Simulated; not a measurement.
## WSe2: a failed or faulty run and its cure

System: WSe2 (6 atoms in the cell).
Method of the first run: DFT, PBE, dispersion d3bj, plane waves, PAW, no spin polarisation.

The structure derives from a Materials Project entry. The run did not end well. Text and figures count atoms from 1; the logs count them from 0 in places.

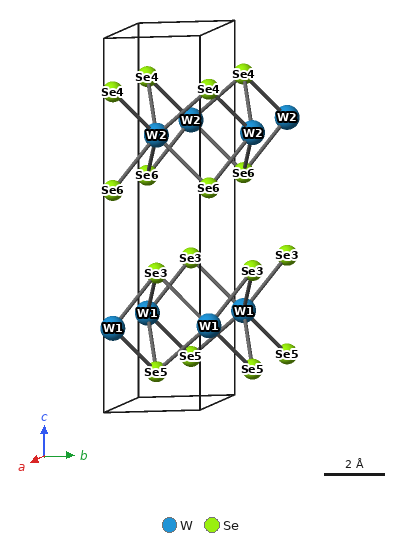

Fig. 1: The structure as given in the input (ball-and-stick view of the cell of the calculation, repeated 2 × 2 × 1, seen slightly off an axis; atoms are numbered from 1 in the order of the input). Near neighbours in the crystal (not all of them lie inside the picture): W has 6 Se at 2.53 Å; Se has 3 W at 2.53 Å.

## Input, the first run
```yaml
crystal:
  lattice:
    - [3.2791737707, 0.0, 0.0]
    - [-1.6395868853, 2.8398477888, 0.0]
    - [0.0, 0.0, 12.7883955833]
  atoms:
    - { symbol: W, position: [0.6666666667, 0.3333333333, 0.2499645175] }
    - { symbol: W, position: [0.3333333333, 0.6666666667, 0.7500354825] }
    - { symbol: Se, position: [0.3333333333, 0.6666666667, 0.3816646942] }
    - { symbol: Se, position: [0.6666666667, 0.3333333333, 0.8817349847] }
    - { symbol: Se, position: [0.3333333333, 0.6666666667, 0.1182650153] }
    - { symbol: Se, position: [0.6666666667, 0.3333333333, 0.6183353058] }
basis:
  ecutwfc: 420
kpoints:
  mp_grid: { grid: [12, 12, 2] }
hamiltonian:
  xc: pbe
  dispersion: d3bj
scf:
  occupations: { method: gaussian, width: 0.02 }
  max_iter: 3
output:
  forces: true
  eigenvalues: true
  stress: true
```

Command:
```bash
dft run input.yaml --threads 1 --pin off --max-ram 2560MiB --backend cpu --events-out ev --progress --plain --runs-dir out
```

Hardware: 1 thread of Intel Xeon (Sapphire Rapids), 192 GiB of memory available, shared host.

## Output, shortened to warnings, some set-up lines, iterations and results (the first run)
```
Error: did not converge after 3 iterations: dr2 = 9.01e-4 (threshold 1.00e-7), under the density mixer `msr1`, which `scf.mixing.algorithm: auto` chose by the deck's other keys (type `scf.mixing.algorithm: msr1` to keep it); raise `scf.max_iter`, which need not help a stalled SCF, or adjust the mixing (`scf.mixing`) or, under a smearing, its width (`scf.occupations.width`, in either direction: …
Basis set: ecut = 420 eV, 2347 PW (Γ), exchange–correlation on 48×48×180 points (8 copies of the dense FFT grid, shifted against one another)
Symmetry: 12 space group operations
k-points: 38 of 288
Initial density: superposition of atomic densities (neutral atoms: chi_scale 0, normalization atom), corrected by the library's trained network
[...]
SCF iter   1: F=—  HF=-42651.999472 eV  |F-HF|=—  |Δ(HF+E_count)|=         —  Δρ=4.42e-3  dr2=7.41e-3  ethr=1.77e-3  ⟨swp⟩=5.0  Hψ=19137  notcnv=0
SCF iter   2: F=—  HF=-42652.007256 eV  |F-HF|=—  |Δ(HF+E_count)|=   7.78e-3  Δρ=2.55e-3  dr2=1.92e-3  ethr=8.06e-6  ⟨swp⟩=4.2  Hψ=11151  notcnv=0
SCF iter   3: F=—  HF=-42652.011417 eV  |F-HF|=—  |Δ(HF+E_count)|=   4.16e-3  Δρ=6.67e-4  dr2=9.01e-4  ethr=2.09e-6  ⟨swp⟩=4.1  Hψ=11650  notcnv=0
Error: did not converge after 3 iterations: dr2 = 9.01e-4 (threshold 1.00e-7), under the density mixer `msr1`, which `scf.mixing.algorithm: auto` chose by the deck's other keys (type `scf.mixing.algorithm: msr1` to keep it); raise `scf.max_iter`, which need not help a stalled SCF, or adjust the …
```

Diagnose this run and give a change of the input that cures it.

This input holds a deliberate fault: too few SCF iterations. The cap is below what the field needs. The run did not converge: “did not converge after 3 iterations: dr2 = 9.01e-4 (threshold 1.00e-7), under the density mixer `msr1`, which `scf.mixing.algorithm: auto` chose by the deck's other keys (type `scf.mixing.algorithm: msr1` to keep it) …” Its last values aren't those of a finished run. Likely cause: The residual was still falling when the limit of 3 iterations cut the run off.

A run of the same system that converges differs from this input as follows (lines with − go, lines with + come):
```diff
-  max_iter: 3
```

## Output, shortened to warnings, some set-up lines, iterations and results (the second run)
```
Basis set: ecut = 420 eV, 2347 PW (Γ), exchange–correlation on 48×48×180 points (8 copies of the dense FFT grid, shifted against one another)
Symmetry: 12 space group operations
k-points: 38 of 288
Initial density: superposition of atomic densities (neutral atoms: chi_scale 0, normalization atom), corrected by the library's trained network
[...]
SCF iter   1: F=—  HF=-42651.998789 eV  |F-HF|=—  |Δ(HF+E_count)|=         —  Δρ=4.41e-3  dr2=7.82e-3  ethr=1.77e-3  ⟨swp⟩=6.4  Hψ=7651  notcnv=0  defer=1
SCF iter   2: F=—  HF=-42652.007243 eV  |F-HF|=—  |Δ(HF+E_count)|=   8.45e-3  Δρ=2.56e-3  dr2=1.93e-3  ethr=8.50e-6  ⟨swp⟩=2.1  Hψ=3609  notcnv=0  defer=93
SCF iter   3: F=—  HF=-42652.011245 eV  |F-HF|=—  |Δ(HF+E_count)|=   4.00e-3  Δρ=7.76e-4  dr2=8.44e-4  ethr=2.10e-6  ⟨swp⟩=2.0  Hψ=3045  notcnv=0  defer=55
SCF iter   4: F=—  HF=-42652.011426 eV  |F-HF|=—  |Δ(HF+E_count)|=   1.81e-4  Δρ=7.85e-5  dr2=4.14e-6  ethr=9.17e-7  ⟨swp⟩=2.2  Hψ=2862  notcnv=0  defer=55
SCF iter   5: F=—  HF=-42652.011455 eV  |F-HF|=—  |Δ(HF+E_count)|=   2.91e-5  Δρ=3.11e-5  dr2=7.97e-7  ethr=4.49e-9  ⟨swp⟩=2.2  Hψ=3681  notcnv=0  defer=55
SCF iter   6: F=—  HF=-42652.011457 eV  |F-HF|=—  |Δ(HF+E_count)|=   1.51e-6  Δρ=7.06e-6  dr2=7.41e-8  ethr=1.09e-10  ⟨swp⟩=7.2  Hψ=9957  notcnv=0
SCF iter   7: F=-42652.011457 eV  HF=-42652.011457 eV  |F-HF|=1.99e-8  |Δ(HF+E_count)|=   2.35e-8  Δρ=3.25e-6  dr2=1.30e-8  ethr=8.06e-11  ⟨swp⟩=4.0  Hψ=7368  notcnv=0
SCF 1 converged in 7 iterations: F = -42652.011457 eV  dr2 = 1.30e-8
SCF converged after 7 iterations
Free energy (F): -42652.011457 eV
Harris-Foulkes:  -42652.011457 eV  (|F-HF|=1.99e-8)
Internal energy: -42652.011457 eV  (E = F + TS)
E sigma→0 (E₀):  -42652.011457 eV
Fermi energy:    13.795173 eV
--- Per-component energies (eV) ---
  E_band       = -1649.153942
  E_kinetic    = 1379.902632
  E_local      = -11079.090762  (includes V_loc(G=0)·N_el)
  E_nonlocal   = -2379.681909
  E_hartree    = 5339.915431
  E_xc         = -953.508146
  E_vxc        = -874.203537  (∫ρ·V_xc dr)
  E_paw        = -24771.119890  (= ΣΔE_a)
  E_vpaw       = 624.085989  (= ΣTr[D̂ρ^β])
  E_aug_tail   = -0.002510  (compensation charges beyond the density's cutoff)
  E_ewald      = -10185.572908
  E_disp       = -2.853395  (pairwise vdW)
  E_smearing   = -0.000000  (= −TS)
  E_closure    = -0.000000  (closes the sum)
  Σ components = -42652.011457   (vs F -42652.011457, Δ=0.00e0)
--- Forces (eV/Å), atoms counted from 1 ---
  atom   1  W     -0.00000000    -0.00000000     0.00036738
  atom   2  W      0.00000000     0.00000000    -0.00036738
  atom   3  Se     0.00000000     0.00000000     0.00035790
  atom   4  Se    -0.00000000    -0.00000000    -0.00042496
  atom   5  Se     0.00000000     0.00000000     0.00042496
  atom   6  Se    -0.00000000    -0.00000000    -0.00035790
  max |Σ_I F_I| component: 9.25e-18 eV/Å
--- Stress (GPa, compression-positive) ---
       -0.010909      -0.000000       0.000000
       -0.000000      -0.010909       0.000000
       -0.000000       0.000000      -0.000883
  P = ⅓ Tr σ = -0.0076 GPa (-0.076 kbar)
```

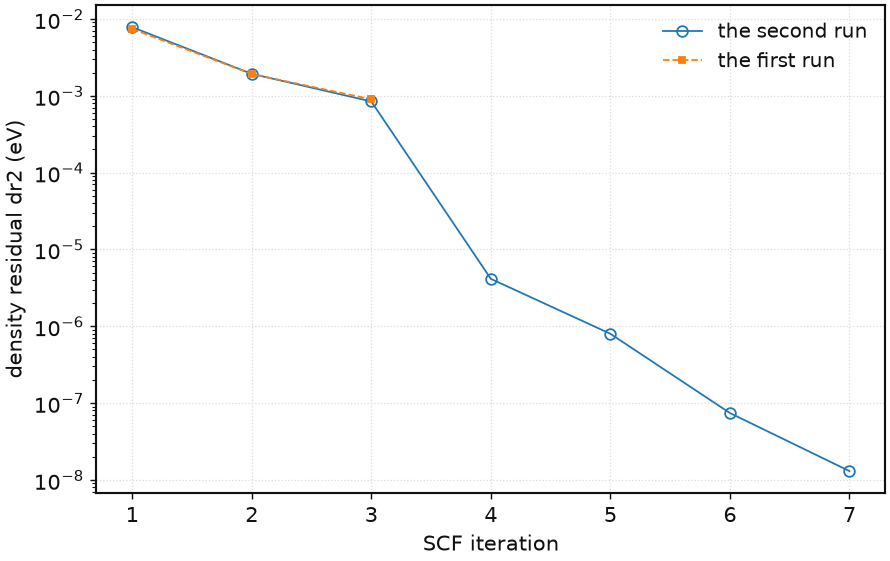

Fig. 2: Convergence of the two runs: density residual dr2 against the SCF iteration. The second run takes 7 iterations in all, and the first run stops after 3.

## The two runs side by side

| quantity | the first run | the second run |
| --- | --- | --- |
| outcome | not converged | converged |
| free energy per atom (eV) | – | −7108.6686 |
| gap on the mesh (eV) | – | 0.90 |
| pressure (GPa) | – | −0.01 |
| volume per atom (Å³) | – | 19.85 |
| largest force (eV/Å) | – | 0.000 |
| SCF iterations | – | 7 |
| irreducible k-points | – | 38 |
| plane waves at Γ | – | 2347 |
| wall time (shared host) | 14 s | 15 s |

Notes on the second run: Spin–orbit coupling is left out, which matters for W.
